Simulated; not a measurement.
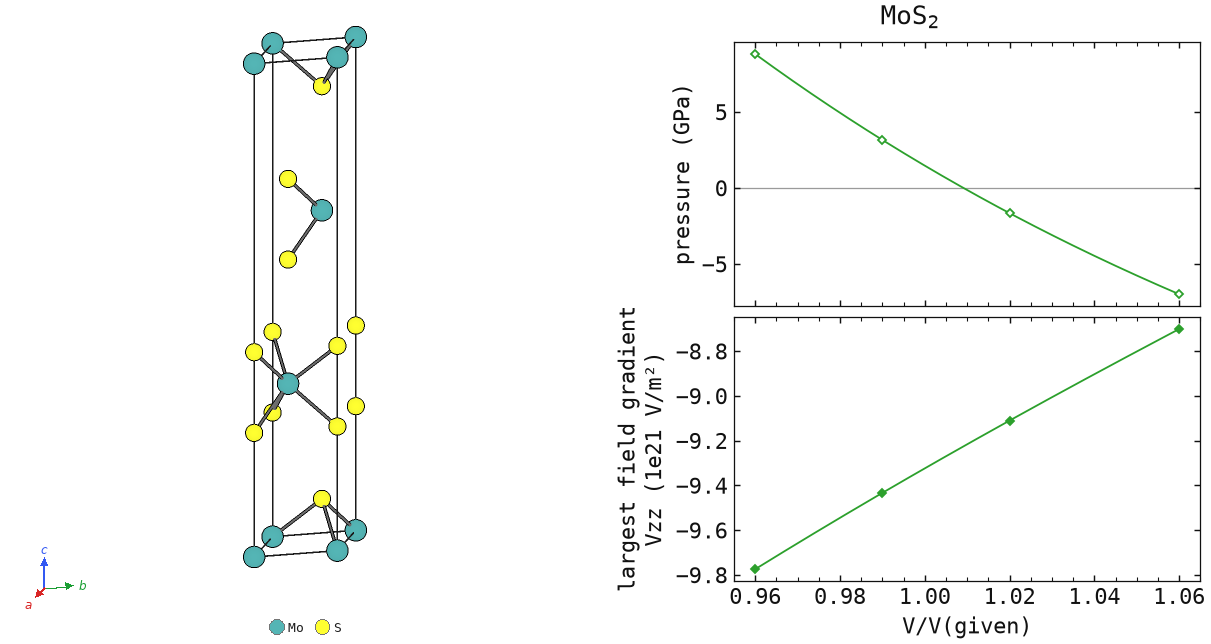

The figure shows the pressure and largest field gradient Vzz against V/V(given) for MoS₂, space group R3m (No. 160). The conventional cell is drawn beside the plot.

Cell as given: a = 6.390 Å, b = 6.390 Å, c = 6.390 Å, α = 28.66°, β = 28.66°, γ = 28.66°; 3 atoms.

Calculation: periodic Kohn-Sham DFT of a crystal at fixed atoms, scaled to the stated factor times the given cell; pressure positive in compression. Level: LDA.

method all-electron PAW; relativity scalar; k mesh 15×15×15; occupations Fermi–Dirac; smearing width 0.05 eV; nucleus Gaussian.

V(given) is 17.68 Å³/atom.

Q: Read off the course of the pressure.

A: It falls from 8.8 GPa at V/V(given) 0.96 to −7.0 GPa at 1.06, and changes sign near 1.01.

Q: How does the largest field gradient Vzz vary with V/V(given)?

A: It rises from −9.774 1e21 V/m² at V/V(given) 0.96 to −8.701 1e21 V/m² at 1.06.

Caveats: field gradient without spin-orbit coupling on heavy atoms; the atomic fractions, and in a volume scan the shape, are frozen while scaling, which makes layered, chain and framework solids too stiff.

The computed values:

```tsv
V/V(given)	pressure (GPa)	largest field gradient Vzz (1e21 V/m²)
0.96	8.8	-9.774
0.99	3.2	-9.433
1.02	-1.7	-9.110
1.06	-7.0	-8.701
```

Timing: 4 timed runs behind this (inputs of 3 atoms) needed 87 to 90 s of wall time each, on one thread of Intel Xeon Platinum 8488C (Sapphire Rapids). Launch command: `dft run input.yaml --threads 1 --pin off --max-ram 4096MiB --backend cpu --events-out ev --progress --plain --runs-dir out`. The hosts were shared with other jobs. The program was a development build.
